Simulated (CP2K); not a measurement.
Run report: HfS$_{2}$, single-point calculation

- system: HfS$_{2}$ (P-3m1, 3 atoms in the cell)
- method: DFT, PBE, Gaussian and plane waves, basis SZV-MOLOPT-SR-GTH, GTH potentials (CP2K 2026.2)

The structure derives from a Materials Project entry. The geometry comes from this level: r2scan-rvv10.

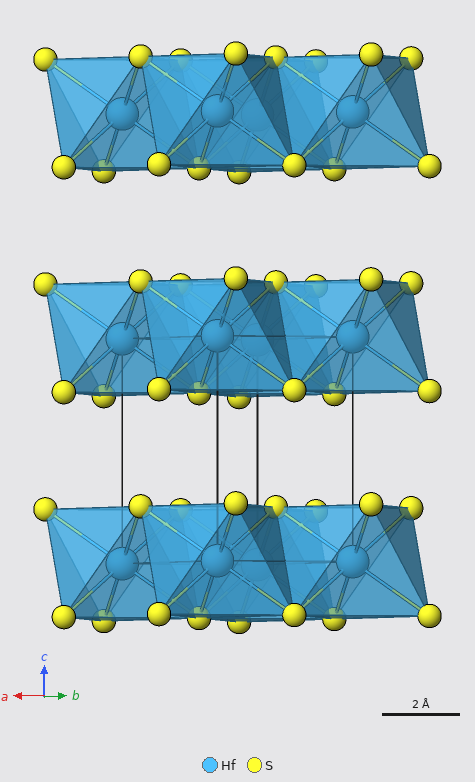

The input geometry (polyhedral view of the cell of the calculation, repeated 1 × 1 × 2, seen at an oblique angle; polyhedra are completed across the faces of the cell). An atom can appear more than once, as a periodic image.

The input
```
&GLOBAL
 PROJECT run
 RUN_TYPE ENERGY_FORCE
 PRINT_LEVEL LOW
&END GLOBAL
&FORCE_EVAL
 METHOD QS
 STRESS_TENSOR ANALYTICAL
 &DFT
  BASIS_SET_FILE_NAME BASIS_MOLOPT
  POTENTIAL_FILE_NAME GTH_POTENTIALS
  &QS
   EXTRAPOLATION USE_GUESS
  &END QS
  &MGRID
   CUTOFF 350
   REL_CUTOFF 50
  &END MGRID
  &XC
   &XC_FUNCTIONAL PBE
   &END XC_FUNCTIONAL
  &END XC
  &KPOINTS
   SCHEME MONKHORST-PACK 5 5 3
   SYMMETRY F
   FULL_GRID F
  &END KPOINTS
  &SCF
   ADDED_MOS 9
   EPS_SCF 1e-6
   MAX_SCF 80
   &DIAGONALIZATION
   &END DIAGONALIZATION
   &MIXING
    METHOD BROYDEN_MIXING
    ALPHA 0.3
   &END MIXING
   &SMEAR
    METHOD FERMI_DIRAC
    ELECTRONIC_TEMPERATURE [K] 232
   &END SMEAR
   &PRINT
    &ITERATION_INFO
    &END ITERATION_INFO
   &END PRINT
  &END SCF
  &PRINT
   &BAND_STRUCTURE
    FILE_NAME bands.bs
    ADDED_MOS 6
    &KPOINT_SET
     UNITS B_VECTOR
     SPECIAL_POINT 0.00000000 0.00000000 0.00000000
     NPOINTS 0
    &END KPOINT_SET
    &KPOINT_SET
     UNITS B_VECTOR
     SPECIAL_POINT 0.50000000 0.00000000 0.00000000
     NPOINTS 0
    &END KPOINT_SET
    &KPOINT_SET
     UNITS B_VECTOR
     SPECIAL_POINT 0.33333333 0.33333333 0.00000000
     NPOINTS 0
    &END KPOINT_SET
    &KPOINT_SET
     UNITS B_VECTOR
     SPECIAL_POINT 0.00000000 0.00000000 0.50000000
     NPOINTS 0
    &END KPOINT_SET
    &KPOINT_SET
     UNITS B_VECTOR
     SPECIAL_POINT 0.50000000 0.00000000 0.50000000
     NPOINTS 0
    &END KPOINT_SET
    &KPOINT_SET
     UNITS B_VECTOR
     SPECIAL_POINT 0.33333333 0.33333333 0.50000000
     NPOINTS 0
    &END KPOINT_SET
    &KPOINT_SET
     UNITS B_VECTOR
     SPECIAL_POINT -0.08333300 0.00260400 0.00260400
     NPOINTS 0
    &END KPOINT_SET
    &KPOINT_SET
     UNITS B_VECTOR
     SPECIAL_POINT 0.00000000 0.50000000 0.50000000
     NPOINTS 0
    &END KPOINT_SET
    &KPOINT_SET
     UNITS B_VECTOR
     SPECIAL_POINT 0.00000000 0.25000000 0.25000000
     NPOINTS 0
    &END KPOINT_SET
   &END BAND_STRUCTURE
  &END PRINT
 &END DFT
 &SUBSYS
  &CELL
   A 3.63024505 0.00000000 0.00000000
   B -1.81512252 3.14388443 0.00000000
   C 0.00000000 -0.00000000 5.87870631
  &END CELL
  &COORD
   SCALED
   Hf 0.00000000 0.00000000 0.00000000
   S 0.66666667 0.33333333 0.75538008
   S 0.33333333 0.66666667 0.24461992
  &END COORD
  &KIND Hf
   BASIS_SET SZV-MOLOPT-SR-GTH
   POTENTIAL GTH-PBE
  &END KIND
  &KIND S
   BASIS_SET SZV-MOLOPT-SR-GTH
   POTENTIAL GTH-PBE
  &END KIND
 &END SUBSYS
 &PRINT
  &STRESS_TENSOR
  &END STRESS_TENSOR
  &FORCES
  &END FORCES
 &END PRINT
&END FORCE_EVAL
```

Command:
```bash
cp2k.psmp -i run.inp
```

Log
```
f1f7gn

 CP2K| version string:                                       CP2K version 2026.2
 CP2K|            -lib tblite libvori libbqb
 CP2K| Input file name                                                   run.inp

 GLOBAL| Force Environment number                                              1
 GLOBAL| Cholesky decomposition library                                ScaLAPACK
 GLOBAL| Direct generalized diagonalization requested                          F
 GLOBAL| Matrix multiplication library                                 ScaLAPACK

 GENERATE|  Preliminary Number of Bonds generated:                             0
 GENERATE|  Achieved consistency in connectivity generation.

 *******************************************************************************
 *******************************************************************************
 **                                                                           **
 **     #####                         ##              ##                      **
 **    ##   ##            ##          ##              ##                      **
 **   ##     ##                       ##            ######                    **
 **   ##     ##  ##   ##  ##   #####  ##  ##   ####   ##    #####    #####    **
 **   ##     ##  ##   ##  ##  ##      ## ##   ##      ##   ##   ##  ##   ##   **
 **   ##  ## ##  ##   ##  ##  ##      ####     ###    ##   ######   ######    **
 **    ##  ###   ##   ##  ##  ##      ## ##      ##   ##   ##       ##        **
 **     #######   #####   ##   #####  ##  ##  ####    ##    #####   ##        **
 **           ##                                                    ##        **
 **                                                                           **
 **                                                ... make the atoms dance   **
 **                                                                           **
 **                      J. Chem. Phys. 152, 194103 (2020)                    **
 **                                                                           **
 *******************************************************************************

 *** available. The full set of unoccupied MOs will be used. Use           ***
 *** 'ADDED_MOS -1' to always use all available MOs and to get rid of this ***
 *** warning.                                                              ***

 TOTAL NUMBERS AND MAXIMUM NUMBERS

  Total number of            - Atomic kinds:                                   2
                             - Atoms:                                          3
                             - Shell sets:                                     3
                             - Shells:                                         8
                             - Primitive Cartesian functions:                 14
                             - Cartesian basis functions:                     19
                             - Spherical basis functions:                     18

  Maximum angular momentum of- Orbital basis functions:                        2
                             - Local part of the GTH pseudopotential:          2
                             - Non-local part of the GTH pseudopotential:      4

 SCF PARAMETERS         Density guess:                                    ATOMIC
                        --------------------------------------------------------
                        max_scf:                                              80
                        max_scf_history:                                       0
                        max_diis:                                              4
                        --------------------------------------------------------
                        eps_scf:                                        1.00E-06
                        eps_scf_history:                                0.00E+00
                        eps_diis:                                       1.00E-01
                        eps_eigval:                                     1.00E-05
                        --------------------------------------------------------
                        level_shift [a.u.]:                             0.000000
                        added MOs                                         6    0
                        --------------------------------------------------------
                        Mixing method:                            BROYDEN_MIXING
                                                charge density mixing in g-space
                        --------------------------------------------------------
                        Smear method:                                FERMI_DIRAC
                        Electronic temperature [K]:                        232.0
                        Electronic temperature [a.u.]:                  7.35E-04
                        Accuracy threshold:                             1.00E-10
                        --------------------------------------------------------
                        No outer SCF

 Extrapolation method: initial_guess

 Number of electrons:                                                         24
 Number of occupied orbitals:                                                 12
 Number of molecular orbitals:                                                18

 Number of orbital functions:                                                 18
 Number of independent orbital functions:                                     18

 SCF WAVEFUNCTION OPTIMIZATION

  ------------------------------------------------------------------------------
     1 NoMix/Diag. 0.30E+00    0.2     1.26595651       -69.3368995125 -6.93E+01
     2 Broy./Diag. 0.30E+00    0.2     0.03660448       -69.6053944931 -2.68E-01
     3 Broy./Diag. 0.30E+00    0.2     0.00752675       -69.5534756551  5.19E-02
     4 Broy./Diag. 0.30E+00    0.2     0.01127389       -69.4733319505  8.01E-02
     5 Broy./Diag. 0.30E+00    0.2     0.00041141       -69.4639253728  9.41E-03
     6 Broy./Diag. 0.30E+00    0.2     0.00061027       -69.4598966431  4.03E-03
     7 Broy./Diag. 0.30E+00    0.2     0.00007829       -69.4597800897  1.17E-04
     8 Broy./Diag. 0.30E+00    0.2     0.00006550       -69.4597769478  3.14E-06
     9 Broy./Diag. 0.30E+00    0.2     0.00000173       -69.4596682775  1.09E-04
    10 Broy./Diag. 0.30E+00    0.2     0.00000174       -69.4595844086  8.39E-05
    11 Broy./Diag. 0.30E+00    0.2     0.00000010       -69.4595794294  4.98E-06

  *** SCF run converged in    11 steps ***

  Electronic density on regular grids:        -23.9999999917        0.0000000083
  Core density on regular grids:               23.9999999972       -0.0000000028
  Total charge density on r-space grids:        0.0000000055
  Total charge density g-space grids:           0.0000000055

  Overlap energy of the core charge distribution:               0.00000000061098
  Self energy of the core charge distribution:               -120.89776790309064
  Core Hamiltonian energy:                                     28.80884038597027
  Hartree energy:                                              33.67280462378444
  Exchange-correlation energy:                                -11.04345653668442
  Electronic entropic energy:                                  -0.00000000000258
  Fermi energy:                                                 0.29338527485731

  Total energy:                                               -69.45957942941195
  Total energy (extrapolated to T->0):                        -69.45957942941065

 KPOINTS| Band Structure Calculation
 KPOINTS| Number of k-point sets                                               9
 KPOINTS| Number of added MOs/bands                                            6
 KPOINTS| Number of k-points in set    1                                       1
 KPOINTS| In units of b-vector [2pi/Bohr]
 KPOINTS| Special point     1 not specifi     0.000000     0.000000     0.000000
 KPOINTS| Time for k-point line                                            0.001
 KPOINTS| Number of k-points in set    2                                       1
 KPOINTS| In units of b-vector [2pi/Bohr]
 KPOINTS| Special point     1 not specifi     0.500000     0.000000     0.000000
 KPOINTS| Time for k-point line                                            0.001
 KPOINTS| Number of k-points in set    3                                       1
 KPOINTS| In units of b-vector [2pi/Bohr]
 KPOINTS| Special point     1 not specifi     0.333333     0.333333     0.000000
 KPOINTS| Time for k-point line                                            0.001
 KPOINTS| Number of k-points in set    4                                       1
 KPOINTS| In units of b-vector [2pi/Bohr]
 KPOINTS| Special point     1 not specifi     0.000000     0.000000     0.500000
 KPOINTS| Time for k-point line                                            0.001
 KPOINTS| Number of k-points in set    5                                       1
 KPOINTS| In units of b-vector [2pi/Bohr]
 KPOINTS| Special point     1 not specifi     0.500000     0.000000     0.500000
 KPOINTS| Time for k-point line                                            0.001
 KPOINTS| Number of k-points in set    6                                       1
 KPOINTS| In units of b-vector [2pi/Bohr]
 KPOINTS| Special point     1 not specifi     0.333333     0.333333     0.500000
 KPOINTS| Time for k-point line                                            0.001
 KPOINTS| Number of k-points in set    7                                       1
 KPOINTS| In units of b-vector [2pi/Bohr]
 KPOINTS| Special point     1 not specifi    -0.083333     0.002604     0.002604
 KPOINTS| Time for k-point line                                            0.001
 KPOINTS| Number of k-points in set    8                                       1
 KPOINTS| In units of b-vector [2pi/Bohr]
 KPOINTS| Special point     1 not specifi     0.000000     0.500000     0.500000
 KPOINTS| Time for k-point line                                            0.001
 KPOINTS| Number of k-points in set    9                                       1
 KPOINTS| In units of b-vector [2pi/Bohr]
 KPOINTS| Special point     1 not specifi     0.000000     0.250000     0.250000
 KPOINTS| Time for k-point line                                            0.001

 ENERGY| Total FORCE_EVAL ( QS ) energy [hartree]            -69.459575889588876

 FORCES| Atomic forces [hartree/bohr]
 FORCES|   Atom     x               y               z               |f|
 FORCES|      1  1.30934096E-13  6.09506914E-10  1.16077169E-10   6.20461606E-10
 FORCES|      2 -1.17278388E-08  2.16316651E-08  3.51877255E-02   3.51877255E-02
 FORCES|      3  1.17278292E-08 -2.22413071E-08 -3.51877256E-02   3.51877256E-02
 FORCES| Sum     1.21396689E-13 -1.35143625E-13 -7.80278619E-14
 FORCES| Total atomic force                                       1.97710149E-13

 STRESS| Analytical stress tensor [bar]
 STRESS|                        x                   y                   z
 STRESS|      x       -9.87823347830E+04   5.15127401160E-01   3.92227499022E-02
 STRESS|      y        5.15127401160E-01  -9.87818972440E+04  -2.39082215355E-03
 STRESS|      z        3.92227499022E-02  -2.39082215355E-03  -1.01878324991E+05
 STRESS| 1/3 Trace                                            -9.98141856727E+04
 STRESS| Determinant                                          -9.94119163913E+14

 STRESS| Eigenvectors and eigenvalues of the analytical stress tensor [bar]
 STRESS|                        1                   2                   3
 STRESS| Eigenvalues  -1.01878324991E+05  -9.87826756705E+04  -9.87815563561E+04
 STRESS|      x          -0.000012669016      0.833936146510      0.551860945695
 STRESS|      y           0.000000774230     -0.551860945731      0.833936146582
 STRESS|      z           0.999999999919      0.000010992418      0.000006345876
```

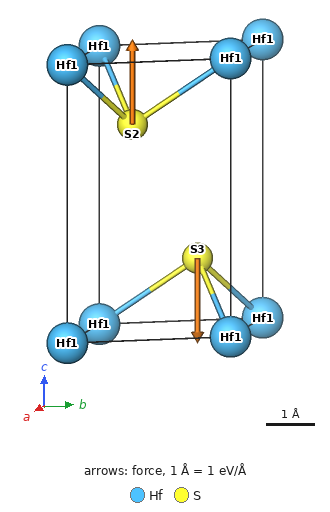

Forces on the atoms as orange arrows (ball-and-stick view of the cell of the calculation, seen slightly off an axis; atoms are numbered from 1 in the order of the input). The largest act on S2, S3 (1.81 eV/Å). The geometry is not a stationary point of this energy.

Key numbers

```tsv
quantity	value
outcome	converged
space group (tolerance 0.01 Å)	P-3m1 (164)
electrons treated	24
free energy	−1890.0913 eV
band gap	0.73 eV
pressure	−9.98 GPa
largest force (length of the vector)	1.809 eV/Å
hardware	2 threads of Arm Neoverse V2, 24 GiB of memory available, shared host
wall time	3.4 s (CPU time 6 s)
peak memory	0.22 GiB
```

Notes

Spin–orbit coupling is left out, which matters for Hf. The cell is under a tension of 10.0 GPa at this level, so it is not at its volume of zero pressure.
